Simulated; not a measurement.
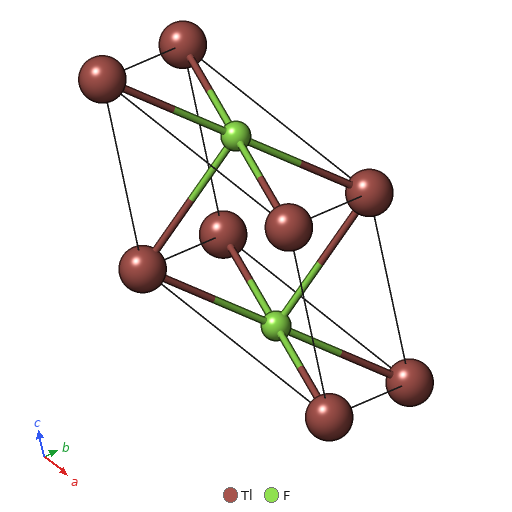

System: a slab cut from TlF (slab content Tl₄F₄), space group Fm-3m (No. 225). The picture shows the bulk cell.

Structure:
```yaml
crystal:
  lattice:
    - [-1.95268, 1.95268, 2.76678]
    - [1.95268, -1.95268, 2.76678]
    - [1.95268, 1.95268, -2.76678]
  atoms:
    - { symbol: Tl, position: [0.00000, 0.00000, 0.00000] }
    - { symbol: F, position: [0.50000, 0.50000, 0.00000] }
```

Computed with an electronic-structure code: spacing and rumpling of the atomic planes of a slab cut from the relaxed bulk cell along the Miller plane (conventional indices), bottom to top, after all atoms relax, plane waves with PAW datasets, Γ-centred k mesh. Level: PBEsol, no spin polarisation.

```csv
setting,value
space group in which the indices count,139
Miller index h,1
Miller index k,1
Miller index l,0
top plane,TlF
bottom plane,TlF
planes,4
surface cell,"(1, 1)"
slab thickness as cut,8.28 Å
vacuum,15 Å
surface area,15.28 Å²
surface a,3.909 Å
surface b,3.909 Å
surface angle,89.9 °
slab atoms,8
wave cutoff,420 eV
k mesh,7×7×1
occupations,Gaussian
smearing width,0.05 eV
boundary,dipole corrected
```

What does the calculation give for the spacing change of each pair of planes? The cases: 1–2; 2–3; 3–4.

1–2 gives −0.351 Å, 3–4 −0.351 Å and 2–3 0.663 Å.

| pair of planes | spacing change (Å) | spacing to next (Å) |
| --- | --- | --- |
| 1–2 | −0.351 | 2.411 |
| 2–3 | 0.663 | 3.425 |
| 3–4 | −0.351 | 2.411 |

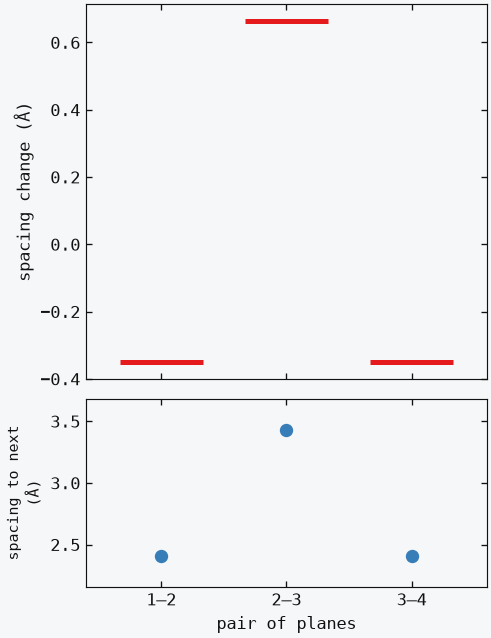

Limits of the calculation: an odd k mesh misses midpoints of the zone edge, so gap and band edges can be off; negative surface energy: the bulk reference is not the lowest state; no spin-orbit coupling, which matters for these elements; the slab's middle relaxes too; weakly bound cut without a dispersion correction; xc potential rough in thin density.

Wall-clock times: PBEsol single point (2 runs, 2 to 8 atoms), 3.2 to 20 s each; PBEsol cell relaxation (2 atoms), 16 s; PBEsol relaxation (8 atoms), 2.1 min. They ran on 2 threads of Arm Neoverse V1. Launch command: `dft run input.yaml --threads 2 --pin off --max-ram 4096MiB --backend cpu --events-out ev --progress --plain --runs-dir out`. Each time covers all that its run computed. The hosts were shared, so the times are rough. The program was a development build.
